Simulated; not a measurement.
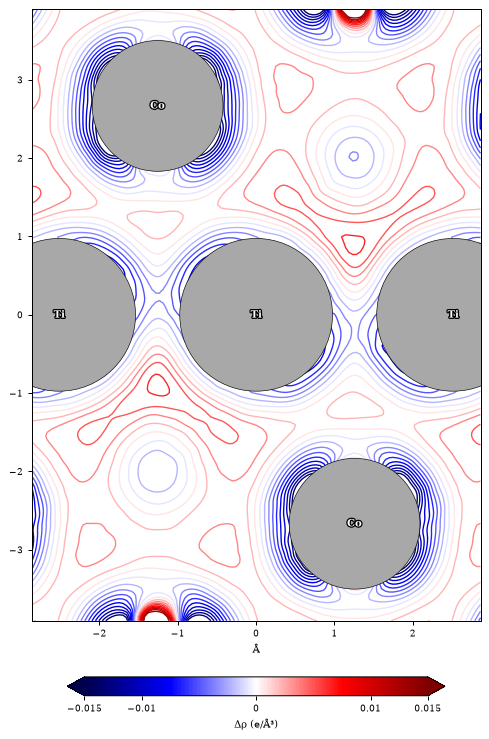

Ti2Co. Difference of the valence pseudo-densities of two functionals at the same geometry, on the (011̄) plane of the calculation cell: one of LDA and PBE less the other.

Both computed with an electronic-structure code (plane waves, PAW), on the same k-point mesh. Grey discs cover the atomic cores.

Which was subtracted from which, and what does the map show?

It is PBE less LDA. Against LDA, PBE gives less density around Co (−0.006 e/Å³ on average at 1.0 Å from the nucleus) and more density in the space between the atoms (+0.003 e/Å³ on average).

Time and hardware: of two timed runs behind this, the shorter took 60 s of wall time and the longer 73 s, on one thread of Intel Xeon 6975P-C (Granite Rapids). Shared hosts; development build.
